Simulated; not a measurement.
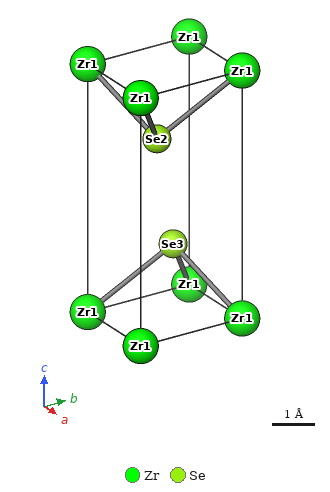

**Figure 1.** The input geometry (ball-and-stick view of the cell of the calculation, seen slightly off an axis; atoms are numbered from 1 in the order of the input). An atom can appear more than once, as a periodic image. Near neighbours in the periodic cell (some may lie outside the picture): Zr has 6 Se at 2.68 Å; Se has 3 Zr at 2.68 Å.

**ZrSe2: single-point calculation**

System: ZrSe2 (P-3m1, 3 atoms in the cell).
Method: DFT PBEsol, scalar-relativistic, plane waves, PAW, no spin polarisation.

The structure was made by swapping elements on the sites of another compound; it need not be a known phase. It belongs to a series of runs on one base structure; here: S -> Se on all its sites. Figures and captions count atoms from 1; the log counts them from 0 in places.

## What the program printed
```
Engine: dft, x86_64-unknown-linux-gnu
Pseudopotentials: kind: paw
Pseudopotential: Zr, paw, valence charge 12, recommended cutoff 420 eV (normal), Zr.paw
Pseudopotential: Se, paw, valence charge 16, recommended cutoff 420 eV (normal), Se.paw
Functional definition: PBEsol
  exchange = pbesol_x
  correlation = pbesol_c
Crystal: 3 atoms, lattice volume = 78.063 Å³
Basis set: ecut = 420 eV, 1521 PW (Γ), exchange–correlation on 54×54×90 points (8 copies of the dense FFT grid, shifted against one another)
Bands: 27, of which v1, the nominal top of the filled ones, is band 22 counted from 1 (21 counted from 0)
Symmetry: 12 space group operations
Space group: P-3m1 (ITA 164), of the structure as read, at distance tolerance 4.3e-5 Å
k-points: 24 of 144
Non-local potential: Zr, projectors of the file, l = 0: 3, l = 1: 2, l = 2: 2, l = 3: 2
Non-local potential: Se, projectors of the file, l = 0: 2, l = 1: 2, l = 2: 3, l = 3: 1
PAW form: soft (Blöchl's): semilocal exchange-correlation on the pseudo side does not see the compensation charge
PAW frozen core: Zr, regenerated for the run's functional, and the local potential with it (the file was generated under x = pbe(κ = 0.804, μ = 0.2195149727645171), c = pbe(β = 0.06672455060314922))
PAW frozen core: Se, regenerated for the run's functional, and the local potential with it (the file was generated under x = pbe(κ = 0.804, μ = 0.2195149727645171), c = pbe(β = 0.06672455060314922))
PAW one-centre angular grid: Zr, 590 points (default); XC on 64 Gauss nodes
PAW one-centre angular grid: Se, 590 points (default); XC on 64 Gauss nodes
Initial density: superposition of atomic densities (neutral atoms: chi_scale 0, normalization atom), corrected by the library's trained network
Initial wavefunctions: pseudopotential atomic-orbital guess
Functional: x = pbesol(κ = 0.804, μ = 0.12345679012345678), c = pbesol(β = 0.046)
SCF iter   1: F=—  HF=-14981.032501 eV  |F-HF|=—  |Δ(HF+E_count)|=         —  Δρ=2.29e-3  dr2=6.25e-3  ethr=1.77e-3  ⟨swp⟩=5.2  Hψ=2506  notcnv=0
preconditioner: auto → Resta (q_TF=auto, 2.480 Å⁻¹)  ε∞=5.6  [insulator: Δε(μ)=0.358 eV  Ē_g=7.854 eV  σ=0.100 eV  W_gap=0.99  n_scr=22 (ndim 8)  ℏωp=16.8 eV  f_vac=0.077  D(μ)=0.01/eV (n_scr^D=0)  ε∞_Penn≈5.6]
SCF iter   2: F=—  HF=-14981.031208 eV  |F-HF|=—  |Δ(HF+E_count)|=   1.29e-3  Δρ=1.20e-3  dr2=9.82e-4  ethr=1.42e-5  ⟨swp⟩=2.8  Hψ=1363  notcnv=0
SCF iter   3: F=—  HF=-14981.031306 eV  |F-HF|=—  |Δ(HF+E_count)|=   9.78e-5  Δρ=5.52e-4  dr2=2.46e-4  ethr=2.23e-6  ⟨swp⟩=2.0  Hψ=756  notcnv=0
SCF iter   4: F=—  HF=-14981.031393 eV  |F-HF|=—  |Δ(HF+E_count)|=   8.77e-5  Δρ=1.15e-4  dr2=1.76e-5  ethr=5.60e-7  ⟨swp⟩=2.0  Hψ=821  notcnv=0
SCF iter   5: F=—  HF=-14981.031404 eV  |F-HF|=—  |Δ(HF+E_count)|=   1.03e-5  Δρ=2.90e-5  dr2=7.06e-7  ethr=4.00e-8  ⟨swp⟩=2.0  Hψ=821  notcnv=0
SCF iter   6: F=—  HF=-14981.031405 eV  |F-HF|=—  |Δ(HF+E_count)|=   1.14e-6  Δρ=1.07e-5  dr2=1.92e-7  ethr=2.27e-10  ⟨swp⟩=7.3  Hψ=2844  notcnv=0
SCF iter   7: F=-14981.031405 eV  HF=-14981.031405 eV  |F-HF|=4.32e-9  |Δ(HF+E_count)|=   1.65e-7  Δρ=2.70e-6  dr2=1.12e-8  ethr=2.27e-10  ⟨swp⟩=4.8  Hψ=2483  notcnv=0
SCF 1 converged in 7 iterations: F = -14981.031405 eV  dr2 = 1.12e-8
  greatest PAW one-centre occupation: 1.000 electrons in one spin orbital (limit 2), on the Se atom at site 2 (counted from 0), in its partial waves of l = 2
```

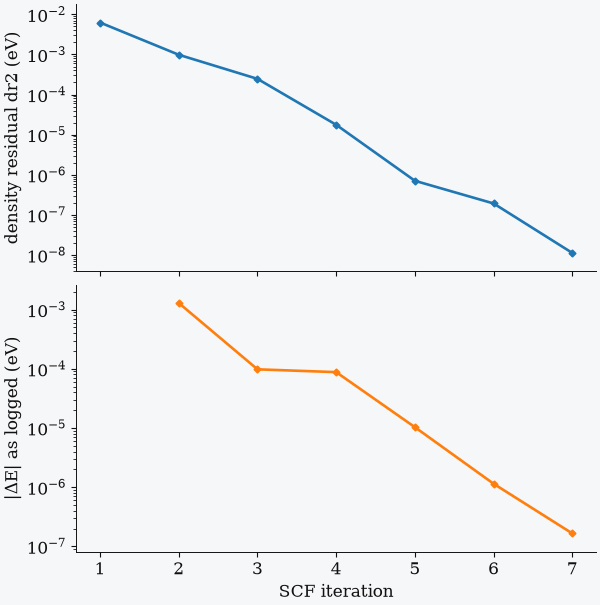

**Figure 2.** Convergence of the self-consistent field: density residual dr2 and size of the energy change against the SCF iteration. The residual falls at every step.

```
SCF converged after 7 iterations
Free energy (F): -14981.031405 eV
Harris-Foulkes:  -14981.031405 eV  (|F-HF|=4.32e-9)
Internal energy: -14981.031364 eV  (E = F + TS)
E sigma→0 (E₀):  -14981.031384 eV
Entropy (-TS):   -0.000041 eV (-0.014 meV/atom)
Fermi energy:    8.635323 eV
--- Per-component energies (eV) ---
  E_band       = -909.107979
  E_kinetic    = 570.118456
  E_local      = -5964.974186  (includes V_loc(G=0)·N_el)
  E_nonlocal   = -1106.341925
  E_hartree    = 2811.661547
  E_xc         = -367.859851
  E_vxc        = -387.418328  (∫ρ·V_xc dr)
  E_paw        = -6634.430608  (= ΣΔE_a)
  E_vpaw       = 356.186383  (= ΣTr[D̂ρ^β])
  E_aug_tail   = -0.001184  (compensation charges beyond the density's cutoff)
  E_ewald      = -4291.386235
  E_core_change = 2.182621  (= ΣΔE_core)
  E_smearing   = -0.000041  (= −TS)
  E_closure    = 0.000000  (closes the sum)
  Σ components = -14981.031405   (vs F -14981.031405, Δ=0.00e0)
--- Forces (eV/Å), atoms counted from 1 ---
  atom   1  Zr    -0.00000000     0.00000000     0.00000000
  atom   2  Se     0.00000000    -0.00000000    -0.18098476
  atom   3  Se     0.00000000     0.00000000     0.18098476
  max |Σ_I F_I| component: 5.55e-17 eV/Å
--- Stress (GPa, compression-positive) ---
       -1.836789       0.000000      -0.000000
        0.000000      -1.836789      -0.000000
       -0.000000      -0.000000       0.730306
  P = ⅓ Tr σ = -0.9811 GPa (-9.811 kbar)
--- Band table (eV; the first three rows and the last of 24) ---
  k-point 0: bands = ["-40.9230", "-38.4690", "-38.4690", "-38.4689", "-38.4689", "-38.4630", "-38.4628", "-38.4612", "-38.4612", "-38.4610", "-38.4610", "-19.0066", "-18.8922", "-18.8922", "-4.7559", "-3.4861", "3.7920", "5.6602", "5.6602", "8.3786", "8.3786", "8.4604", "9.4496", "9.4496", "10.0575", "12.8530", "12.8530"]
  k-point 1: bands = ["-40.9230", "-38.4690", "-38.4690", "-38.4688", "-38.4688", "-38.4630", "-38.4628", "-38.4612", "-38.4612", "-38.4609", "-38.4609", "-19.0068", "-18.8922", "-18.8922", "-4.6542", "-3.6425", "4.2076", "5.6814", "5.6814", "7.4653", "8.3000", "8.3000", "9.4362", "9.4362", "10.3089", "13.0388", "13.0388"]
  k-point 2: bands = ["-40.9230", "-38.4691", "-38.4691", "-38.4687", "-38.4687", "-38.4629", "-38.4629", "-38.4612", "-38.4612", "-38.4609", "-38.4609", "-19.0069", "-18.8922", "-18.8922", "-4.5121", "-3.8372", "4.8682", "5.7034", "5.7034", "6.4408", "8.2239", "8.2239", "9.4222", "9.4222", "10.3968", "13.2373", "13.2373"]
  k-point 23: bands = ["-40.9128", "-38.4690", "-38.4689", "-38.4689", "-38.4654", "-38.4626", "-38.4626", "-38.4608", "-38.4608", "-38.4608", "-38.4607", "-19.0166", "-19.0166", "-18.9576", "-3.5710", "-3.5710", "4.7139", "4.7139", "5.0642", "6.1238", "6.4784", "6.4784", "10.1119", "10.6479", "10.6479", "13.2938", "13.2938"]
```

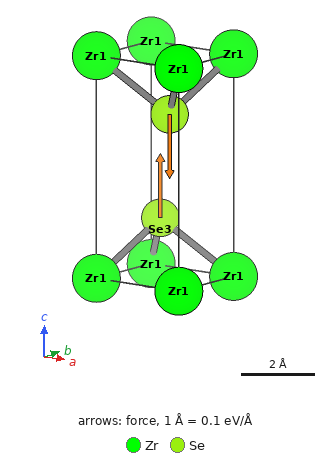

**Figure 3.** Forces on the atoms as orange arrows (ball-and-stick view of the cell of the calculation, seen slightly off an axis; atoms are numbered from 1 in the order of the input). The largest act on Se2, Se3 (0.18 eV/Å). The geometry is not a stationary point of this energy.

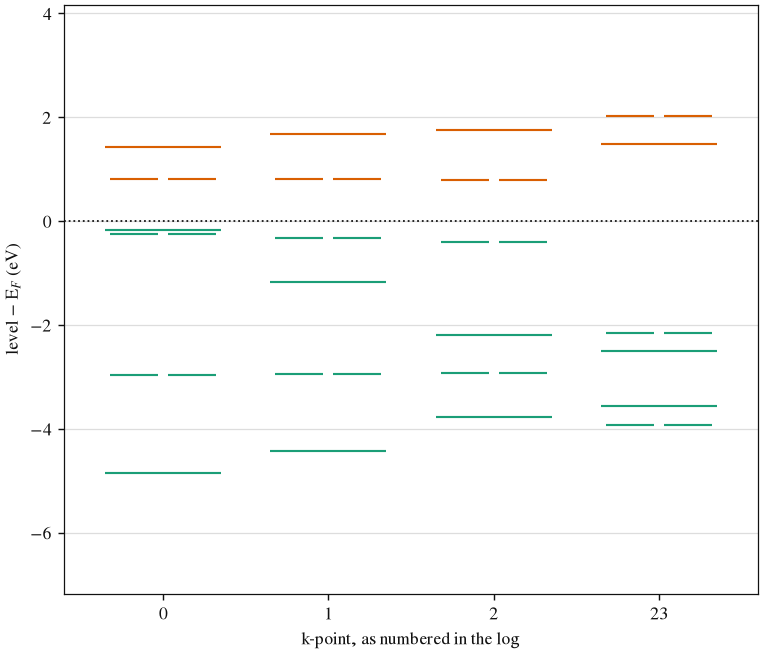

**Figure 4.** Kohn–Sham levels near the Fermi level (dotted) at the few k-points that the log prints; levels within 0.02 eV of each other stand side by side. Among these points the highest filled and lowest empty levels are 0.96 eV apart; the gap on the full mesh, 0.38 eV, has an edge at a point that isn't printed.

The run was set up as follows.

## Input
```yaml
crystal:
  lattice:
    - [3.8154230994, 0.0, 0.0]
    - [-1.9077115497, 3.3042533302, 0.0]
    - [0.0, 0.0, 6.1919438434]
  atoms:
    - { symbol: Zr, position: [0.0, 0.0, 0.0] }
    - { symbol: Se, position: [0.6666666667, 0.3333333333, 0.7531560959] }
    - { symbol: Se, position: [0.3333333333, 0.6666666667, 0.2468439041] }
basis:
  ecutwfc: 420
kpoints:
  mp_grid: { grid: [6, 6, 4] }
hamiltonian:
  xc: pbesol
scf:
  occupations: { method: gaussian, width: 0.1 }
output:
  forces: true
  stress: true
  eigenvalues: true
```

Command:
```bash
dft run input.yaml --threads 2 --pin off --max-ram 5120MiB --backend cpu --events-out ev --progress --plain --runs-dir out
```

## Key numbers

```csv
quantity,value
outcome,converged
space group (tolerance 0.01 Å),P-3m1 (164)
electrons treated,44
free energy,−14981.0314 eV
Fermi energy,8.635 eV
gap on the k-point mesh,0.38 eV
pressure,−0.98 GPa
largest force (length of the vector),0.181 eV/Å
hardware,"2 threads of Oxide Virtual Turin-like (Zen 5), 32 GiB of memory available, shared host"
wall time,0.93 s (CPU time 1.6 s)
peak memory,0.42 GiB
```
